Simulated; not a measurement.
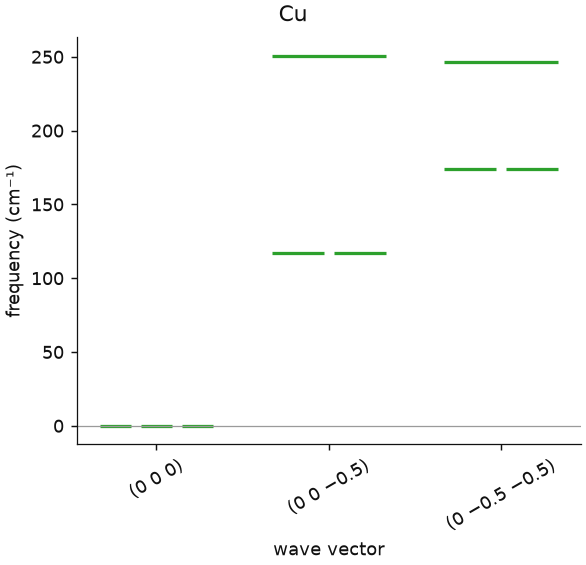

Phonon frequencies at several wave vectors (in fractions of the reciprocal vectors of the given cell) for Cu, space group Fm-3m (No. 225). Imaginary frequencies are drawn as negative.

No frequency is imaginary, so the structure is stable to these displacements at the wave vectors computed. The highest mode among the wave vectors computed lies at 250.7 cm⁻¹, at (0 0 −0.5).

Computed with an electronic-structure code: harmonic phonon frequencies at the irreducible points of a q mesh with atoms at rest in the given cell, q in fractions of the reciprocal cell vectors, no long-range term at q = 0, imaginary frequencies are negative, the first points where there are many; plane waves with PAW datasets. Level: PBEsol, no spin polarisation.

wave cutoff 420 eV; k mesh 20×20×20; occupations Fermi–Dirac; smearing width 0.15 eV; volume relative to the relaxed cell 1.02; phonon method linear response; q mesh 2×2×2.

Structure:
```xyz
1
Lattice="0.0000 1.7939 1.7939 1.7939 0.0000 1.7939 1.7939 1.7939 0.0000" Properties=species:S:1:pos:R:3 pbc="T T T"
Cu    0.0000    0.0000    0.0000
```

Limits of the calculation: metal sensitive to the k mesh.

Time and hardware: the PBEsol phonon run behind this needed 41 s of wall time on one thread of Intel Xeon 6975P-C (Granite Rapids), with a peak memory of 1.2 GiB. The command was `dft run input.yaml --threads 1 --pin off --max-ram 3072MiB --backend cpu --events-out ev --progress --plain --runs-dir out`. The host was shared, so the time is rough. The program was a development build.
